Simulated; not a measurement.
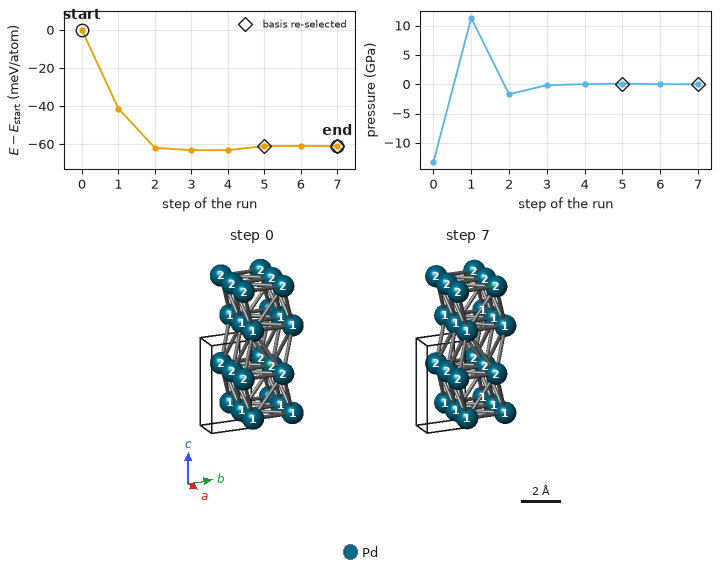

First and last geometry of a relaxation of solid Pd (set up in P6_3/mmc), with the history of the run. The picture is a ball-and-stick view of the cell of the calculation, repeated 3 × 2 × 2 with one cell outlined, seen slightly off an axis.

The run lets cell and atoms move.

Theory: Kohn-Sham DFT of a periodic cell, HSEsol, built-in PAW.

The input:
```yaml
crystal:
  lattice:
    - [2.7836650458, 0.0, 0.0]
    - [-1.3918325229, 2.4107246453, 0.0]
    - [0.0, 0.0, 4.628893]
  atoms:
    - { symbol: Pd, position: [0.3333333333, 0.6666666667, 0.25] }
    - { symbol: Pd, position: [0.6666666667, 0.3333333333, 0.75] }
hamiltonian:
  xc:
    exchange: hjs_pbesol
    correlation: pbesol
    exx: { coeff: 0.25, omega: 0.207 }
  pseudopotentials: { kind: paw }
kpoints:
  mp_grid: { grid: [6, 6, 3] }
scf:
  occupations: { method: fermi_dirac, width: 0.05 }
output:
  forces: true
  stress: true
  eigenvalues: true
relax:
  f_tol: 0.01
  max_steps: 40
  cell: { stress_tol: 0.05 }
```

What do the curves and the structures tell?

It converged. The energy falls by 61.0 meV per atom in 5 accepted moves (7 points after the start). All forces vanish by symmetry, so only the cell relaxes. Pressure: −13.32 GPa at the start and 0.00 GPa at the end. The SCF was repeated twice at an unchanged geometry on a basis and grid sized afresh for the cell, which shifted the energy by 2.2 meV per atom at most. No atom moves by more than 0.005 Å relative to the cell. The drawn cell changes as follows: a = b 2.784 → 2.683 Å (−3.6 %), c 4.629 → 4.602 Å (−0.6 %); the volume changes by −7.6 %. Near-neighbour distances that change, for instance: Pd1–Pd1 2.784 → 2.683 Å, Pd1–Pd2 2.818 → 2.774 Å. The space group stays P6_3/mmc (No. 194).

```tsv
step	E − E(0), meV/atom	pressure, GPa	volume, Å³/atom	note
0	0.00	-13.32	15.531	
1	-41.33	11.30	13.669	
2	-61.94	-1.71	14.454	
3	-63.16	-0.16	14.349	
4	-63.21	0.00	14.339	
5	-61.01	0.10	14.339	same geometry, new basis
6	-61.00	0.00	14.346	
7	-61.01	0.00	14.346	same geometry, new basis
```

Limits of the set-up: the k-point mesh may be coarse for a cell with partly filled bands.

Cost: a run of the HSEsol cell relaxation behind this (2 atoms in its input) took 93 s of wall time on 2 threads of Intel Xeon Platinum 8259CL (Skylake/Cascade Lake), with a peak memory of 0.72 GiB. The command was `dft run input.yaml --threads 2 --pin off --max-ram 5632MiB --backend cpu --events-out ev --progress --plain --runs-dir out`. The host was shared, and the program was a development build.
